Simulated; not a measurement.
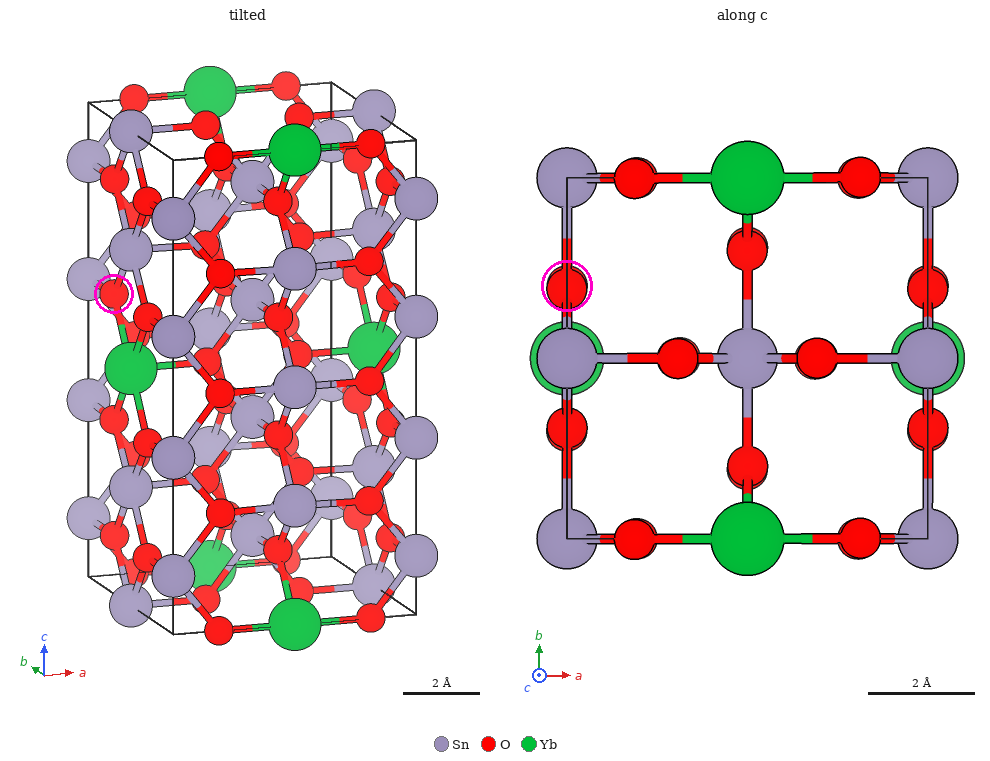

We look at a ball-and-stick model of the crystal slightly off an axis and along the c axis. Atoms at the boundary of the drawn cell (a repeat of the simulation cell) (the box) are drawn once for each face, edge or corner they touch.

A stick is drawn for O–Sn up to 2.62 Å, O–Yb up to 3.29 Å (cut-off distances).

The composition is YbSn7O16.

### What are the neighbours of Sn?

Each Sn has six O in a distorted octahedral arrangement at about 2.0 to 2.1 Å.

### Identify the circled atom and its coordination.

It is an oxygen atom, bonded to two Sn and one Yb (about 2.0 Å to Sn, 2.2 Å to Yb).

### How do the bonded atoms link up through the crystal?

The bonds build a three-dimensional framework.

The model was built from a structure listed in the Materials Project, repeated into a supercell with a point defect put in. The atoms were relaxed in a fixed cell with DFT PBE+U, scalar-relativistic, plane waves, PAW.

Time and hardware: the PBE+U relaxation behind this (24 atoms in its input) needed 99 s of wall time on 8 threads of Arm Neoverse V1, with a peak memory of 2.3 GiB. The host was shared, and the program was a development build.
